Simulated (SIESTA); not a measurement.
**Energy of LaSb along an even scaling of the cell**

System: LaSb (Fm-3m, 2 atoms in the cell).
Method: Kohn-Sham DFT of a periodic cell, PBEsol, PseudoDojo 0.4 standard, converted to PSML, no spin polarisation (SIESTA 5.4.2).

The 7 runs differ only in the geometry, by an even scaling of the cell at fixed fractional positions. The structure derives from an entry of the Crystallography Open Database.

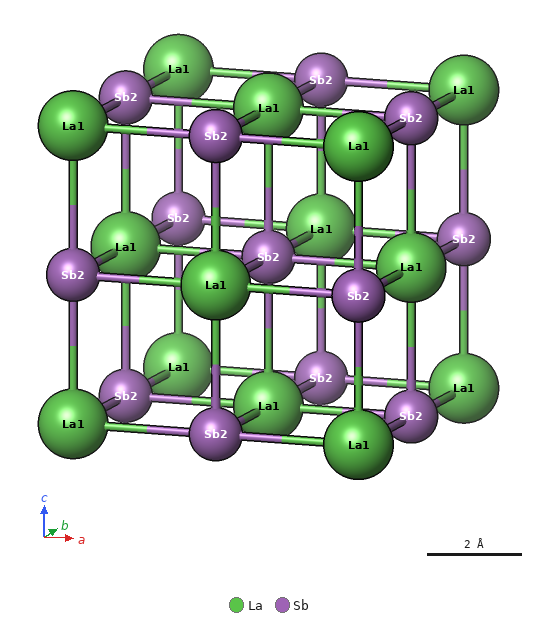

Figure 1. The structure of run 4 (ball-and-stick view of the cell 4 times as large as that of the calculation, set on its symmetry axes, seen slightly off an axis; atoms are numbered from 1 in the order of the input). An atom can appear more than once, as a periodic image.

**Input of run 4**
```
SystemName                      LaSb
SystemLabel                     LaSb
NumberOfSpecies                 2
NumberOfAtoms                   2
%block ChemicalSpeciesLabel
  1  57 La
  2  51 Sb
%endblock ChemicalSpeciesLabel

LatticeConstant                 1.0 Ang
%block LatticeVectors
     0.0000000000     3.2450000000     3.2450000000
     3.2450000000     0.0000000000     3.2450000000
     3.2450000000     3.2450000000     0.0000000000
%endblock LatticeVectors
AtomicCoordinatesFormat         Fractional
%block AtomicCoordinatesAndAtomicSpecies
     0.0000000000     0.0000000000     0.0000000000  1  La
     0.5000000000     0.5000000000     0.5000000000  2  Sb
%endblock AtomicCoordinatesAndAtomicSpecies

%block kgrid.MonkhorstPack
    7   0   0  0.0
    0   7   0  0.0
    0   0   7  0.0
%endblock kgrid.MonkhorstPack
XC.Functional                   GGA
XC.Authors                      PBEsol
PAO.BasisSize                   DZP
PAO.EnergyShift                 0.003 Ry
Mesh.Cutoff                     800 Ry
OccupationFunction              FD
ElectronicTemperature           0.05 eV
MaxSCFIterations                120
SCF.MustConverge                false
SCF.Mixer.Method                Pulay
SCF.Mixer.Weight                0.25
SCF.Mixer.History               8
SCF.DM.Tolerance                5.0e-05
SCF.H.Tolerance                 1.0e-03 eV
WriteForces                     true
Charge.Mulliken                 end
Charge.Hirshfeld                end
Charge.Voronoi                  end
SaveRho                         true
SaveElectrostaticPotential      true
%block PAO.Basis
  La 5
  n=5 0 2
    4.181 0.000
  n=6 0 2
    9.500 0.000
  n=5 1 2
    4.927 0.000
  n=6 1 1
    9.500
  n=5 2 2
    8.463 0.000
  Sb 4
  n=5 0 2
    5.972 0.000
  n=5 1 2
    7.842 0.000
  n=4 2 2
    3.490 0.000
  n=5 2 1
    7.842
%endblock PAO.Basis
```

Command:
```bash
siesta LaSb.fdf > LaSb.out 2>&1
```

Run 3 has the same physical settings and fractional positions; its lattice vectors (Å) are:
```
   0.000000    3.223221    3.223221
   3.223221    0.000000    3.223221
   3.223221    3.223221    0.000000
```

**Results, with one run withheld**

```tsv
run	volume per atom (Å³)	free energy per atom, from the lowest run given (meV)	pressure (GPa)
1	32.120	20.59	3.71
2	32.803	8.15	2.22
3	33.487	?	?
4	34.170	0.00	−0.25
5	34.853	3.70	−1.32
6	35.537	11.30	−2.22
7	36.220	22.69	−3.10
```

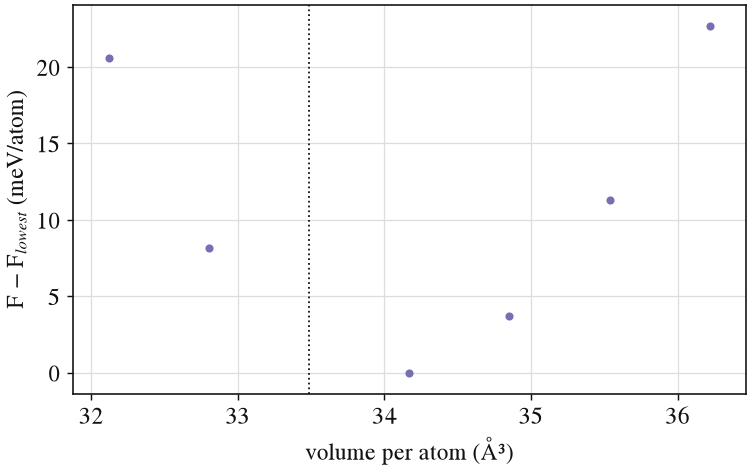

Figure 2. Free energy per atom of the runs given; the dotted line marks run 3.

What should run 3 give?

A cubic polynomial in V^(−2/3) (the Birch–Murnaghan form), fitted to the 6 runs given, misses them by at most 0.15 meV per atom. With x = V^(−2/3) − 0.09485 Å⁻², it reads F = 0.28132 − 1267.6 x + 1.4868e+06 x² + 5.4604e+06 x³ (meV per atom). At run 3 it gives 1.45 meV per atom, and the run itself gives 1.49. The slope of the fit gives a pressure −dF/dV of 0.90 GPa there, and the run prints 0.96 GPa. The two needn't agree exactly: the fit is approximate, and the printed stress carries an error of its own. The fit has its minimum at 34.004 Å³ per atom, where V d²F/dV² gives 56.8 GPa: the bulk modulus at this level, since symmetry fixes the shape and the positions.

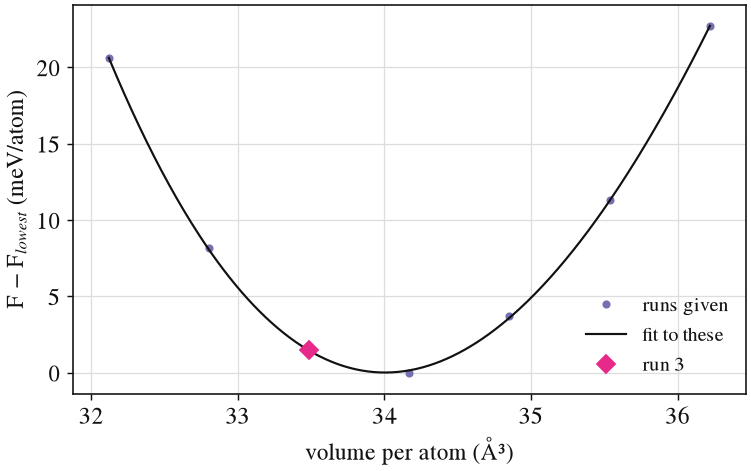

Figure 3. The fit and the withheld run.

**Some lines of the output (run 3)**
```
[...]
outcell: Cell volume (Ang**3)        :     66.9731
stepf: Fermi-Dirac step function
siesta: Etot    =     -3427.293895
siesta: FreeEng =     -3427.297354
        iscf     Eharris(eV)        E_KS(eV)     FreeEng(eV)     dDmax    Ef(eV) dHmax(eV)
siesta: E_KS(eV) =            -3427.4396
siesta: E_KS - E_eggbox =     -3427.4396
siesta: Etot    =     -3427.439627
siesta: FreeEng =     -3427.443838
siesta:         Fermi =      -5.590291
siesta: Cell volume =         66.973065 Ang**3
    Orbital volume contribution        =           3.531283 eV
```

Notes: Points of doubt noted for this run: mulliken charges of long orbitals. With a small basis of atomic orbitals these values can differ much from converged plane-wave results.

Timing: 7 timed runs behind this (PBEsol single point; inputs of 2 atoms) took 84 s to 1.9 min of wall time each (median 98 s), on one thread of Intel Xeon Platinum 8259CL (Skylake/Cascade Lake). The hosts were shared, so the times are rough.
